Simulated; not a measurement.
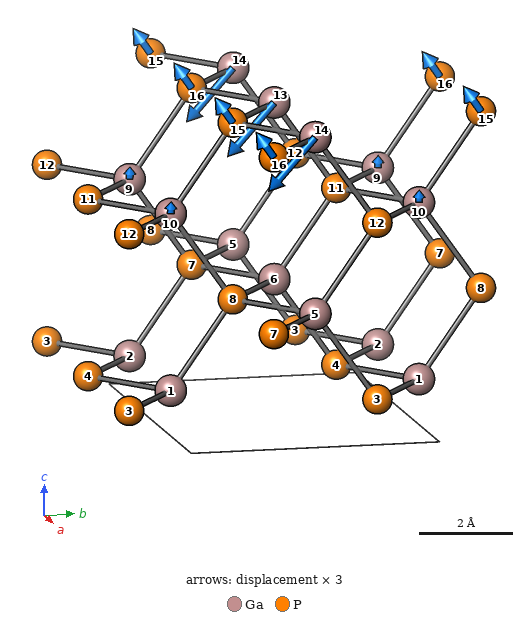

A constrained relaxation of a slab of composition GaP (cut from the F-43m phase). The starting structure is drawn; blue arrows show the displacements, magnified 3 times.

A ball-and-stick model of the cell of the calculation, outlined in the plane, without the vacuum (origin shifted), seen slightly off an axis.

Case: clean slab, lower half held. The slab is the (1 1 0) face of GaP. 8 atoms are held fixed.

All numbers below come from DFT PBE, scalar-relativistic, plane waves, PAW.

Input file:
```yaml
crystal:
  lattice:
    - [7.7853497811, 0.0, 0.0]
    - [0.0, 5.5050736241, 0.0]
    - [0.0, 0.0, 22.8390123358]
  atoms:
    - { symbol: Ga, position: [0.25, 0.5, 0.3721702092] }
    - { symbol: Ga, position: [0.75, 0.5, 0.3721702092] }
    - { symbol: P, position: [0.5, 0.25, 0.3721702092] }
    - { symbol: P, position: [0.0, 0.25, 0.3721702092] }
    - { symbol: Ga, position: [0.5, 0.0, 0.4573900697] }
    - { symbol: Ga, position: [0.0, 0.0, 0.4573900697] }
    - { symbol: P, position: [0.75, 0.75, 0.4573900697] }
    - { symbol: P, position: [0.25, 0.75, 0.4573900697] }
    - { symbol: Ga, position: [0.75, 0.5, 0.5426099303] }
    - { symbol: Ga, position: [0.25, 0.5, 0.5426099303] }
    - { symbol: P, position: [0.0, 0.25, 0.5426099303] }
    - { symbol: P, position: [0.5, 0.25, 0.5426099303] }
    - { symbol: Ga, position: [0.0, 0.0, 0.6278297908] }
    - { symbol: Ga, position: [0.5, 0.0, 0.6278297908] }
    - { symbol: P, position: [0.25, 0.75, 0.6278297908] }
    - { symbol: P, position: [0.75, 0.75, 0.6278297908] }
basis:
  ecutwfc: 420
kpoints:
  mp_grid: { grid: [4, 5, 1] }
hamiltonian:
  xc: pbe
scf:
  occupations: { method: gaussian, width: 0.05 }
output:
  forces: true
  eigenvalues: true
  write_density: true
  write_potential: true
  elf: true
  volumetric_format: npy
relax:
  adjacent_minimum: "off"
  f_tol: 0.03
  max_steps: 70
  constraints: [{ sites: [0, 1, 2, 3, 4, 5, 6, 7] }]
efield:
  axis: 3
  dipole_correction: true
  ramp_width: 0.04
```

Run as
```bash
dft run input.yaml --threads 4 --pin off --max-ram 10240MiB --backend cpu --events-out ev --progress --plain --runs-dir out
```

Q: Atoms of which element are displaced furthest, and by how much?

A: Gallium: up to 0.52 Å, against 0.24 Å for phosphorus.

Q: What did the optimiser do to the structure, and how much energy did it gain?

A: The largest moves, 0.52 Å, are those of Ga13 and Ga14. Ga13 goes at 42° to the normal (−c side). Largest moves by element: Ga 0.52 Å, P 0.24 Å. The cell doesn't change. Near-neighbour distances that change, for instance: P7–Ga9 2.384 → 2.461 Å, P11–Ga13 2.384 → 2.332 Å, Ga13–P15 2.384 → 2.341 Å, Ga5–P12 2.384 → 2.411 Å. Bond angles that change, for instance: Ga10–P15–Ga13 109.5° → 92.4°, Ga5–P12–Ga14 109.5° → 95.9°, P11–Ga13–P15 109.5° → 122.5°. The energy falls by 1.152 eV per cell of the calculation in 5 accepted moves (6 points after the start). Largest force component left free by the constraints: 1.3 eV/Å at the start, 0.0033 eV/Å at the end. The line search rejected the trial step at point 3 of the run, counted from 0. Cost: 2.6 min on 4 threads of Intel(R) Xeon(R) Platinum 8375C CPU @ 2.90GHz (Ice Lake) (shared host), peak memory 2.2 GiB.
